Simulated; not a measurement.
Single-point calculation, with input and output: PtS₂

- system: PtS₂ (slab, 6 atoms in the cell)
- method: DFT, PBE, dispersion d3bj, plane waves, norm-conserving potentials, no spin polarisation

The structure derives from an entry of the Crystallography Open Database. Figures and captions count atoms from 1; the log counts them from 0 in places.

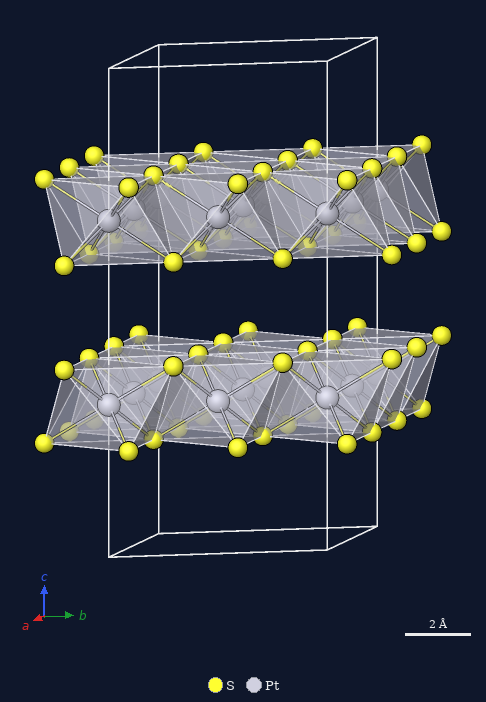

**Figure 1.** The structure (polyhedral view of the 2 × 2 repeat of the cell, with the vacuum cut short, seen slightly off an axis; polyhedra are completed across the faces of the cell).

The input
```yaml
crystal:
  lattice:
    - [3.5415269801, 0.0, 0.0]
    - [-1.7707634901, 3.067052333, 0.0]
    - [0.0, 0.0, 22.4670671688]
  atoms:
    - { symbol: S, position: [0.6666666667, 0.3333333333, 0.2002931654] }
    - { symbol: Pt, position: [0.0, 0.0, 0.255563699] }
    - { symbol: S, position: [0.3333333333, 0.6666666667, 0.3108342327] }
    - { symbol: S, position: [0.3333333333, 0.6666666667, 0.4550453118] }
    - { symbol: Pt, position: [1.0, 1.0, 0.5103158454] }
    - { symbol: S, position: [0.6666666667, 0.3333333333, 0.5655863791] }
basis:
  xc_grid: 3
kpoints:
  mp_grid: { grid: [9, 9, 1] }
hamiltonian:
  xc: pbe
  pseudopotentials: { kind: nc, accuracy: standard }
  dispersion: d3bj
scf:
  occupations: { method: methfessel_paxton, width: 0.15 }
output:
  forces: true
  eigenvalues: true
efield:
  axis: 3
  dipole_correction: true
  ramp_width: 0.04
```

Run on 1 thread of Intel Xeon (Sapphire Rapids), 64 GiB of memory available, shared host.

Command:
```bash
dft run input.yaml --threads 1 --pin off --max-ram 3072MiB --backend cpu --events-out ev --progress --plain --runs-dir out
```

Log
```
Engine: dft, x86_64-unknown-linux-gnu
Pseudopotentials: kind: nc
Pseudopotential: S, nc, valence charge 6, recommended cutoff 770 eV (normal), S.nc.paw (PseudoDojo's, or run here from an input of PseudoDojo's; its table is named by hamiltonian.pseudopotentials.accuracy)
Pseudopotential: Pt, nc, valence charge 18, recommended cutoff 1142.878222 eV (normal), Pt.nc.paw (PseudoDojo's, or run here from an input of PseudoDojo's; its table is named by hamiltonian.pseudopotentials.accuracy)
Functional definition: PBE
  parameter kappa = 0.804
  parameter beta = 0.06672455060314922
  exchange = pbe_x(kappa = kappa, mu = beta*pi^2/3)
  correlation = pbe_c(beta = beta)
Crystal: 6 atoms, lattice volume = 244.038 Å³
Basis set: ecut = 1142.878222 eV, 21411 PW (Γ), exchange–correlation on 120×120×750 points (27 copies of the dense FFT grid, shifted against one another)
Bands: 36, of which v1, the nominal top of the filled ones, is band 30 counted from 1 (29 counted from 0)
Symmetry: 6 space group operations
k-points: 12 of 81 (time reversal used)
Non-local potential: S, projectors of the file, l = 0: 2, l = 1: 2, l = 2: 2
Non-local potential: Pt, projectors of the file, l = 0: 2, l = 1: 2, l = 2: 2, l = 3: 2
Initial density: superposition of atomic densities (neutral atoms: chi_scale 0, normalization atom)
Initial wavefunctions: pseudopotential atomic-orbital guess
Functional: x = pbe(κ = 0.804, μ = 0.2195149727645171), c = pbe(β = 0.06672455060314922)
SCF iter   1: F=—  HF=-8311.529027 eV  |F-HF|=—  |Δ(HF+E_count)|=         —  Δρ=7.40e-2  dr2=1.41e1  ethr=3.10e-3  p=0.000 e·Å  D=2.57e-10 V/Å  ΔV_dip=-0.00 eV  dr2_dipole=1.66e-6  V_vac-E_F(+/−)=4.75/4.75 eV  ⟨swp⟩=11.2  Hψ=2550  notcnv=0
efield: sawtooth ramp at fractional position 0.8629 (placed from the atoms, in the widest stretch of the axis that holds none; the zero of the levels goes with the place), width 0.0400; the density the first Hamiltonian is built on has a dipole p = 0.000 e·Å; the dipole correction subtracts the counter field D = 2.57e-10 V/Å, which shifts the + side's vacuum level by -0.00 eV against the − side's; the planar-averaged density in the ramp window peaks in size at 3.8e-9 e/Å³
preconditioner: auto → Resta (q_TF=auto, 2.159 Å⁻¹)  ε∞=4.5  [insulator: Δε(μ)=1.387 eV  Ē_g=8.487 eV  σ=0.150 eV  W_gap=1.00  n_scr=44 (ndim 8)  ℏωp=15.8 eV  f_vac=0.495  D(μ)=-0.00/eV (n_scr^D=0)  ε∞_Penn≈4.5  vacuum switching on, ρ_ref=5.2e-3 e/Å³]
SCF iter   2: F=—  HF=-8309.347408 eV  |F-HF|=—  |Δ(HF+E_count)|=    2.18e0  S|Δr|=    0.00e0  Δρ=2.72e-2  dr2=2.34e0  ethr=3.10e-3  p=-0.000 e·Å  D=-1.79e-4 V/Å  ΔV_dip=0.00 eV  dr2_dipole=4.01e-6  V_vac-E_F(+/−)=5.71/5.70 eV  ⟨swp⟩=4.3  Hψ=1253  notcnv=0  defer=22
SCF iter   3: F=—  HF=-8308.905342 eV  |F-HF|=—  |Δ(HF+E_count)|=   4.42e-1  S|Δr|=    0.00e0  Δρ=1.38e-2  dr2=1.57e-1  ethr=3.10e-3  p=0.000 e·Å  D=1.10e-5 V/Å  ΔV_dip=-0.00 eV  dr2_dipole=2.61e-7  V_vac-E_F(+/−)=5.46/5.46 eV  ⟨swp⟩=3.2  Hψ=748  notcnv=0  defer=19
SCF iter   4: F=—  HF=-8308.894777 eV  |F-HF|=—  |Δ(HF+E_count)|=   1.06e-2  S|Δr|=    0.00e0  Δρ=1.60e-3  dr2=1.16e-2  ethr=2.62e-4  p=-0.001 e·Å  D=-3.78e-4 V/Å  ΔV_dip=0.01 eV  dr2_dipole=2.67e-5  V_vac-E_F(+/−)=5.28/5.28 eV  ⟨swp⟩=2.2  Hψ=665  notcnv=0  defer=19
SCF iter   5: F=—  HF=-8308.894715 eV  |F-HF|=—  |Δ(HF+E_count)|=   6.20e-5  S|Δr|=    0.00e0  Δρ=8.53e-4  dr2=6.23e-3  ethr=1.93e-5  p=0.001 e·Å  D=5.36e-4 V/Å  ΔV_dip=-0.01 eV  dr2_dipole=5.04e-5  V_vac-E_F(+/−)=5.31/5.32 eV  ⟨swp⟩=2.2  Hψ=663  notcnv=0  defer=19
SCF iter   6: F=—  HF=-8308.894526 eV  |F-HF|=—  |Δ(HF+E_count)|=   1.90e-4  S|Δr|=    0.00e0  Δρ=3.97e-4  dr2=8.02e-4  ethr=1.04e-5  p=-0.000 e·Å  D=-2.13e-4 V/Å  ΔV_dip=0.00 eV  dr2_dipole=7.65e-6  V_vac-E_F(+/−)=5.29/5.29 eV  ⟨swp⟩=2.0  Hψ=505  notcnv=0  defer=19
SCF iter   7: F=—  HF=-8308.894747 eV  |F-HF|=—  |Δ(HF+E_count)|=   2.22e-4  S|Δr|=    0.00e0  Δρ=1.52e-4  dr2=1.61e-4  ethr=1.34e-6  p=0.000 e·Å  D=7.15e-5 V/Å  ΔV_dip=-0.00 eV  dr2_dipole=9.33e-7  V_vac-E_F(+/−)=5.28/5.29 eV  ⟨swp⟩=2.1  Hψ=624  notcnv=0  defer=19
SCF iter   8: F=—  HF=-8308.894743 eV  |F-HF|=—  |Δ(HF+E_count)|=   4.23e-6  S|Δr|=    0.00e0  Δρ=7.10e-5  dr2=4.84e-5  ethr=2.69e-7  p=-0.000 e·Å  D=-3.03e-4 V/Å  ΔV_dip=0.01 eV  dr2_dipole=1.64e-5  V_vac-E_F(+/−)=5.29/5.28 eV  ⟨swp⟩=2.3  Hψ=569  notcnv=0  defer=19
SCF iter   9: F=—  HF=-8308.894648 eV  |F-HF|=—  |Δ(HF+E_count)|=   9.52e-5  S|Δr|=    0.00e0  Δρ=2.47e-5  dr2=2.46e-6  ethr=8.07e-8  p=0.000 e·Å  D=4.85e-5 V/Å  ΔV_dip=-0.00 eV  dr2_dipole=3.58e-7  V_vac-E_F(+/−)=5.28/5.28 eV  ⟨swp⟩=2.3  Hψ=582  notcnv=0  defer=19
SCF iter  10: F=—  HF=-8308.894648 eV  |F-HF|=—  |Δ(HF+E_count)|=   4.58e-7  S|Δr|=    0.00e0  Δρ=8.53e-6  dr2=2.36e-7  ethr=4.11e-9  p=0.000 e·Å  D=4.65e-6 V/Å  ΔV_dip=-0.00 eV  dr2_dipole=1.60e-9  V_vac-E_F(+/−)=5.28/5.28 eV  ⟨swp⟩=2.1  Hψ=664  notcnv=0  defer=19
SCF iter  11: F=—  HF=-8308.894648 eV  |F-HF|=—  |Δ(HF+E_count)|=   1.33e-7  S|Δr|=    0.00e0  Δρ=5.49e-6  dr2=1.25e-7  ethr=1.67e-10  p=0.000 e·Å  D=2.68e-6 V/Å  ΔV_dip=-0.00 eV  dr2_dipole=1.02e-9  V_vac-E_F(+/−)=5.28/5.28 eV  ⟨swp⟩=17.2  Hψ=2577  notcnv=0
SCF iter  12: F=-8308.894648 eV  HF=-8308.894648 eV  |F-HF|=2.67e-9  |Δ(HF+E_count)|=   2.53e-9  S|Δr|=    0.00e0  Δρ=1.37e-6  dr2=8.54e-9  ethr=1.67e-10  p=-0.000 e·Å  D=-2.27e-8 V/Å  ΔV_dip=0.00 eV  dr2_dipole=4.93e-12  V_vac-E_F(+/−)=5.28/5.28 eV  ⟨swp⟩=5.0  Hψ=1758  notcnv=0
SCF 1 converged in 12 iterations: F = -8308.894648 eV  dr2 = 8.54e-9
```

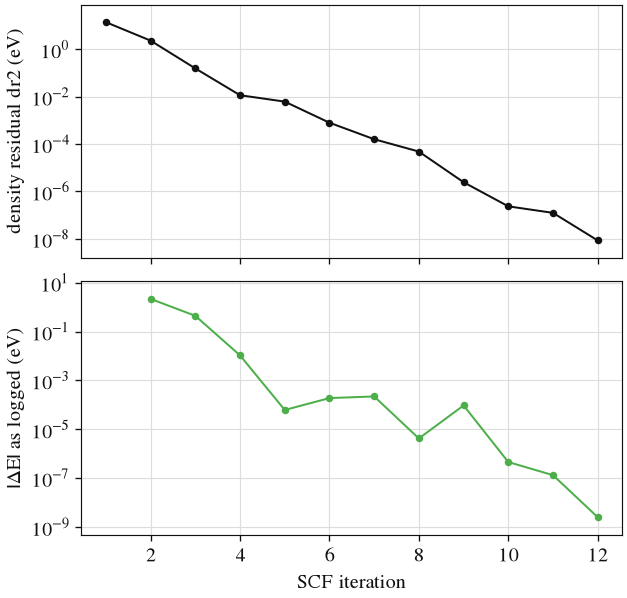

**Figure 2.** Convergence of the self-consistent field: density residual dr2 and size of the energy change against the SCF iteration. The residual falls at every step.

```
SCF converged after 12 iterations
Stability not checked: this state was not tested for a lower state beside it, because cold or Methfessel-Paxton smearing, or corrected tetrahedra, fill the levels in a way that the test cannot read (fill_not_monotonic; see scf.lower_state_search)
Free energy (F): -8308.894648 eV
Harris-Foulkes:  -8308.894648 eV  (|F-HF|=2.67e-9)
Internal energy: -8308.894648 eV  (E = F + TS)
E sigma→0 (E₀):  -8308.894648 eV
Entropy (-TS):   0.000000 eV (0.000 meV/atom)
Fermi energy:    2.157069 eV
Step filling:    the computed levels leave a gap of 1.1576 eV = 7.7 smearing widths at the electron count; against every level under it full and every level over it empty, smearing changes F+E_penalty+E_count by +2.03e-6 meV and its σ→0 estimate by -1.36e-5 meV
Dipole field:    D = -0.000003 V/Å  (p = -0.000004 e·Å, saw-weighted, corrected)
Work function:   Φ+ = 5.2821 eV   Φ− = 5.2820 eV
Levels:          The Fermi level and band energies are counted from a zero that moves with the ramp; work functions are not
--- Per-component energies (eV) ---
  E_band       = -1170.453863
  E_kinetic    = 2442.953054
  E_local      = -40241.085301  (includes V_loc(G=0)·N_el)
  E_nonlocal   = 599.195478
  E_hartree    = 18642.289596
  E_xc         = -1634.138035
  E_vxc        = -1256.093128  (∫ρ·V_xc dr)
  E_efield     = 0.000000  (sawtooth field / dipole correction)
  E_vefield    = 0.000000  (∫n·V_field dr)
  E_ewald      = 11883.814725
  E_disp       = -1.924165  (pairwise vdW)
  E_smearing   = 0.000000  (= −TS)
  E_closure    = 0.000000  (closes the sum)
  Σ components = -8308.894648   (vs F -8308.894648, Δ=0.00e0)
--- Forces (eV/Å), atoms counted from 1 ---
  atom   1  S     -0.00000000    -0.00000000     0.00624584
  atom   2  Pt     0.00000000    -0.00000000     0.01840591
  atom   3  S     -0.00000000     0.00000000    -0.21125508
  atom   4  S     -0.00000000     0.00000000     0.21125493
  atom   5  Pt     0.00000000    -0.00000000    -0.01840618
  atom   6  S      0.00000000    -0.00000000    -0.00624369
  max |Σ_I F_I| component: 1.72e-6 eV/Å
--- Band table (eV; the first three rows and the last of 12) ---
  k-point 0: bands = ["-97.5566", "-97.5566", "-51.7002", "-51.7002", "-51.7002", "-51.7002", "-51.6194", "-51.6194", "-13.0214", "-12.9437", "-10.8599", "-10.6827", "-4.4668", "-4.4668", "-4.4581", "-4.4581", "-4.4174", "-3.9988", "-1.7839", "-1.7839", "-1.7813", "-1.7813", "-0.3141", "0.3033", "0.3075", "0.7850", "0.7850", "0.8704", "0.8704", "1.1035", "4.2444", "4.2444", "4.3864", "4.3864", "6.5677", "6.7770"]
  k-point 1: bands = ["-97.5565", "-97.5565", "-51.7028", "-51.7028", "-51.7009", "-51.7009", "-51.6190", "-51.6190", "-12.8672", "-12.7879", "-10.8870", "-10.7208", "-4.5029", "-4.4328", "-4.3727", "-4.3632", "-4.2451", "-3.8539", "-2.0374", "-2.0260", "-1.9068", "-1.9001", "-0.4985", "-0.2304", "0.1797", "0.8538", "0.8903", "0.9360", "0.9626", "1.4873", "3.5432", "3.7276", "4.0527", "4.1940", "6.9172", "7.0748"]
  k-point 2: bands = ["-97.5564", "-97.5564", "-51.7093", "-51.7093", "-51.7025", "-51.7025", "-51.6182", "-51.6182", "-12.4406", "-12.3566", "-10.9568", "-10.8166", "-4.4730", "-4.3251", "-4.1502", "-4.1382", "-3.8544", "-3.5052", "-2.8342", "-2.7712", "-2.0727", "-2.0594", "-0.9638", "-0.8050", "0.3590", "0.7712", "0.8456", "0.8776", "0.9098", "1.4470", "2.7359", "3.1101", "3.8159", "3.9610", "7.4188", "7.6282"]
  k-point 11: bands = ["-97.5561", "-97.5561", "-51.7158", "-51.7158", "-51.7158", "-51.7157", "-51.6161", "-51.6161", "-11.1676", "-11.0313", "-11.0313", "-10.9753", "-4.3357", "-4.2640", "-4.1533", "-4.0923", "-4.0783", "-4.0595", "-2.7399", "-2.3633", "-2.3588", "-2.1070", "-1.3816", "-1.3584", "-1.3125", "-1.1385", "0.1143", "0.3761", "0.4161", "0.6893", "3.0235", "3.1144", "3.4409", "3.4514", "7.5882", "8.2262"]
```

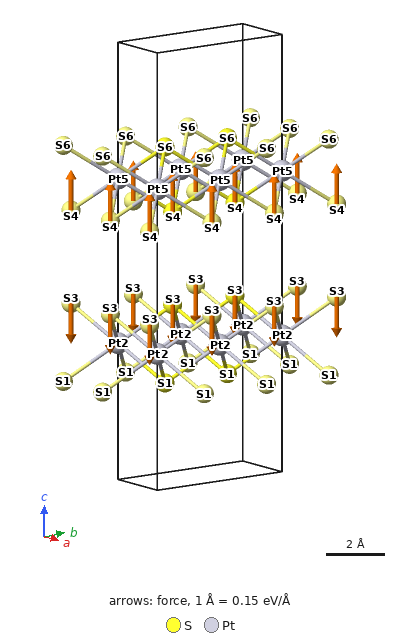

**Figure 3.** Forces on the atoms as orange arrows (ball-and-stick view of the 1 × 2 repeat of the cell, with the vacuum cut short, seen slightly off an axis; neighbours outside the cell are drawn fainter; atoms are numbered from 1 in the order of the input); the smallest are left out. The largest act on S3, S4 (0.21 eV/Å). The geometry is not a stationary point of this energy.

Results in brief

- outcome: converged
- electrons treated: 60
- free energy: −8308.8946 eV
- Fermi energy: 2.157 eV
- gap on the k-point mesh: 1.16 eV
- largest force (length of the vector): 0.211 eV/Å
- wall time: 42 s
- peak memory: 1.1 GiB

Settings noted for this run: basis.xc_grid set to 3; hamiltonian.pseudopotentials set to {"kind": "nc", "accuracy": "standard"}; scf.occupations.method set to methfessel_paxton (from gaussian); scf.occupations.width set to 0.15 (from 0.05); basis.ecutwfc removed. Spin–orbit coupling is left out, which matters for Pt.
